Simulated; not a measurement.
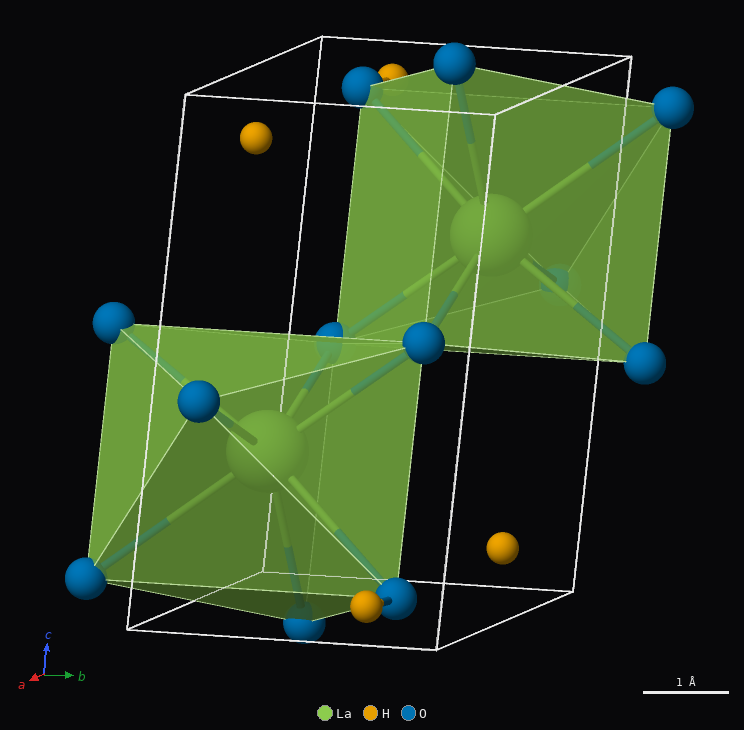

The crystal in a polyhedral representation, seen slightly off an axis. The edges of the conventional unit cell are marked. Some neighbours outside the box are added.

LaHO₂, space group P2_1/m (No. 11), a = 4.448 Å, b = 3.943 Å, c = 6.425 Å, α = 90.00°, β = 107.32°, γ = 90.00°. Starting structure: a structure listed in the Materials Project. Earlier steps of the study, as a rule a relaxation of our own, may have changed the cell and positions, so they can lie some per cent off the listed ones. A calculation with the program used it as input.

This one geometry was computed with an electronic-structure code (DFT, plane waves, PAW) at five levels of theory: r2SCAN, PBE, HSE06, PBE with spin-orbit coupling and PBE0. It was relaxed beforehand with r2SCAN.

Question: Which level gives the highest pressure at this volume, and what does that say about its equilibrium volume?

Answer: Highest: PBE (1.6 GPa) and PBE with spin-orbit coupling (1.6 GPa), which points to the largest equilibrium volume. Lowest, with the smallest volume: HSE06 (-0.8 GPa) and PBE0 (-0.8 GPa). Levels within 0.5 GPa of each other can't be told apart.

Question: How does the band gap change with the level of theory?

Answer: PBE with spin-orbit coupling: a gap of 3.94 eV, indirect; PBE: a gap of 3.94 eV, indirect; r2SCAN: a gap of 4.40 eV, indirect; HSE06: a gap of 5.43 eV, indirect; PBE0: a gap of 6.16 eV, indirect.

Question: Collect the results in a table.

Answer:
| level | cutoff (eV) | k-mesh of the run's cell | gap (eV) | pressure (GPa) |
| --- | --- | --- | --- | --- |
| r2SCAN | 500 | 6×6×4 | 4.40 | 0.0 |
| PBE | 420 | 6×6×4 | 3.94 | 1.6 |
| HSE06 | 420 | 4×4×2 | 5.43 | -0.8 |
| PBE with spin-orbit coupling | 420 | 6×6×4 | 3.94 | 1.6 |
| PBE0 | 420 | 4×4×2 | 6.16 | -0.8 |

Gaps are taken on the k-mesh, the band path or extra points of each run.

Timing: 5 timed runs behind this (inputs of 8 atoms) needed 9.7 s to 2 min of wall time each (median 58 s), on 4 threads of Arm Neoverse N1. Among them: PBE band structure, 9.7 s; r2SCAN single point, 19 s; HSE06 single point, 1.9 min; PBE0 single point, 2 min. Launch command: `dft run input.yaml --threads 4 --pin off --max-ram 5529MiB --backend cpu --events-out ev --progress --plain --runs-dir out`. Each time covers all that its run computed. The hosts were shared with other jobs. The program was a development build.
